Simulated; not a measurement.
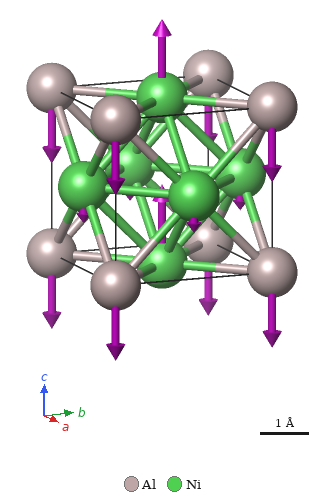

Phonons of solid AlNi$_{3}$, at the zone centre. The optical levels lie at 201 (×3), 221 (×3), 323 (×3) cm⁻¹. One mode is drawn. Displacements are drawn as purple arrows; their common scale and sign are arbitrary. Style: ball-and-stick. Shown: the cell of the calculation, slightly off an axis.

Level of theory: DFT PBE, scalar-relativistic, plane waves, PAW. (plane-wave cutoff 420 eV; k-point mesh 14 × 14 × 14; occupations gaussian; smearing width 0.2 eV; collinear spin)

The frequencies depend somewhat on the k-mesh and the smearing.

### Which of these frequencies is the drawn mode's?

The level at 221 cm⁻¹. This is the T₁u mode (triply degenerate; one member of the set is drawn), optical level 2 of 3, counted from below, infrared-active by symmetry. All motion is along c; the kinetic energy is shared as Ni 74 %, Al 26 %. In this calculation the crystal has no gap, so free carriers would screen its infrared response.

Time and hardware: the PBE phonon run behind this took 21 min of wall time on one thread of Arm Neoverse V1, with a peak memory of 1.9 GiB. The host was shared with other jobs. The program was a development build.
